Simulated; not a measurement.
# BAs: what the fields show

The calculation's input:

```
crystal:
  lattice:
    - [2.3660495526, -2.3660495526, 0.0]
    - [2.3660495526, 0.0, -2.3660495526]
    - [5.2578878947, 4.4692047105, 4.4692047105]
  atoms:
    - { symbol: B, position: [0.9120333333, -0.0879666667, 0.7917] }
    - { symbol: B, position: [0.2824037037, 0.2824037037, 0.4583666667] }
    - { symbol: B, position: [0.6527740741, 0.6527740741, 0.1250333333] }
    - { symbol: As, position: [0.5694407407, 0.5694407407, 0.8750333333] }
    - { symbol: As, position: [0.9398111111, -0.0601888889, 0.5417] }
    - { symbol: As, position: [0.3101814815, 0.3101814815, 0.2083666667] }
basis:
  ecutwfc: 520.0
kpoints:
  mp_grid: { grid: [9, 9, 4] }
hamiltonian:
  xc: lda
  pseudopotentials: { kind: paw }
scf:
  occupations: { method: gaussian, width: 0.05 }
output:
  forces: true
  stress: true
  eigenvalues: true
  write_density: true
  write_potential: true
  elf: true
  volumetric_format: npy
```

Command:

```sh
dft run input.yaml --threads 2 --pin off --max-ram 4096MiB --backend cpu --events-out ev --progress --plain --runs-dir out
```

Below, planes, directions and counts refer to the conventional cell (a = 5.80 Å, b = 3.35 Å, c = 8.22 Å, α = 90.00°, β = 94.49°, γ = 90.00°).

Space group Cm; not relaxed (largest force 1.4 eV/Å).

Theory: DFT LDA, scalar-relativistic, plane waves, PAW.

In a PAW calculation such maps are meaningful between the atoms, not at the nuclei.

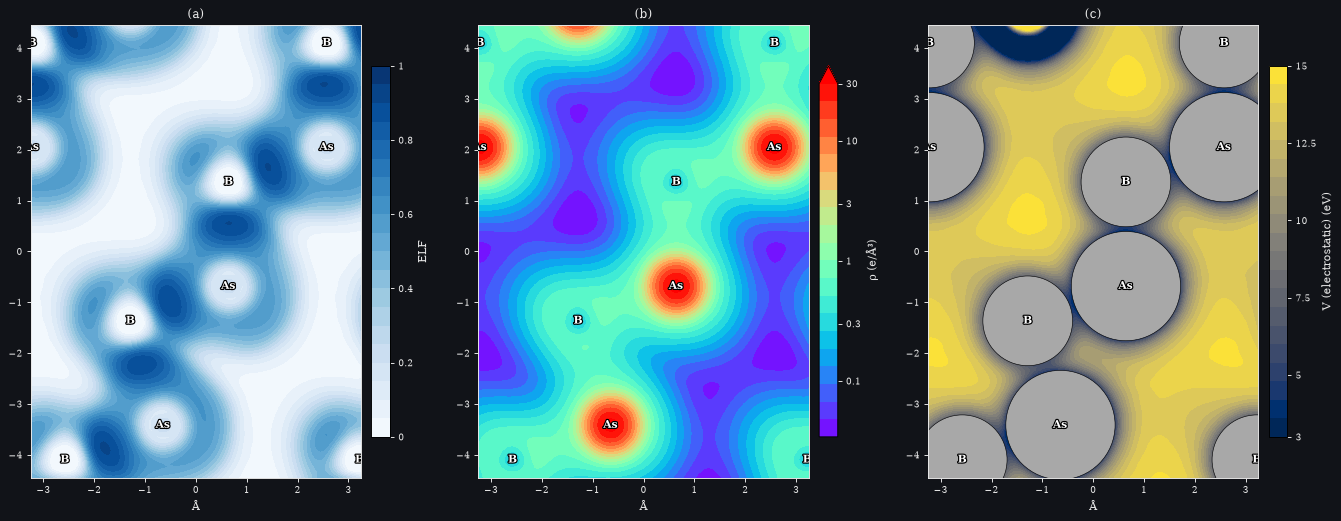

Figure 1. (a) ELF; (b) valence pseudo-density; (c) electrostatic potential (local pseudopotential plus Hartree) felt by an electron on the (010) plane of the conventional cell. Grey discs cover the atomic cores in the potential map.

> Read the bonding off the picture.

- The section cuts through B and As sites.
- B–As (2.05 Å): ρ is about 0.81 e/Å³ halfway; the ELF peaks at about 0.90 between the atoms (localised, covalent bonding).
- B–As (2.15 Å): ρ is about 0.69 e/Å³ halfway; the ELF peaks at about 0.90 between the atoms: a shared electron pair.
- Between the atoms the lowest density in this plane is 0.03 e/Å³.
- Outside the cores the potential energy rises away from the atoms and is highest about 2.0 Å from the nearest atoms; its zero is arbitrary.

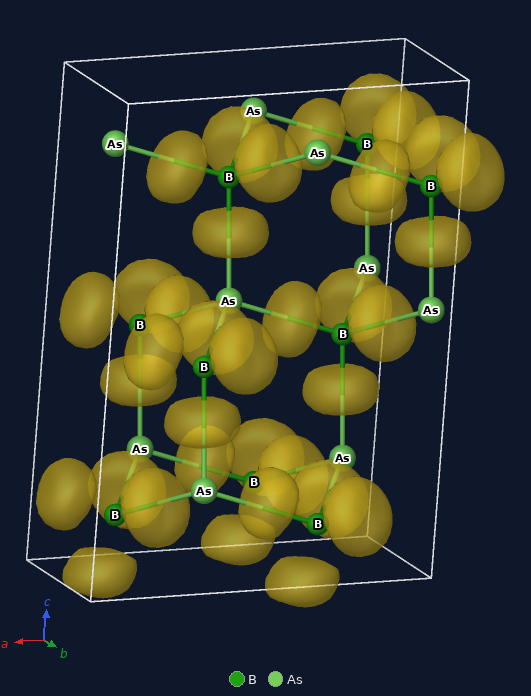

Figure 2. Isosurface of the ELF at 0.7 (yellow), seen at an oblique angle. Only the valence region is drawn (cores and ρ < 0.01 e/Å³ removed). Sticks mark near contacts.

> Identify the bonds, lone pairs and shells in this picture.

The ELF exceeds this value in 24 regions between bonded As–B atoms (shared pairs), counted in one cell of 12 atoms. Any copies at cell faces, edges or corners count once.

> Does the calculation make it a metal, or give it a gap?

It is gapped, with a Kohn–Sham gap of 0.36 eV at the computed k-points (the band edges may lie off the mesh, which would make the gap smaller).

The LDA single point behind this (6 atoms in its input) took 34 s of wall time on 2 threads of Arm Neoverse N1, with a peak memory of 0.5 GiB. The host was shared with other jobs. The program was a development build.
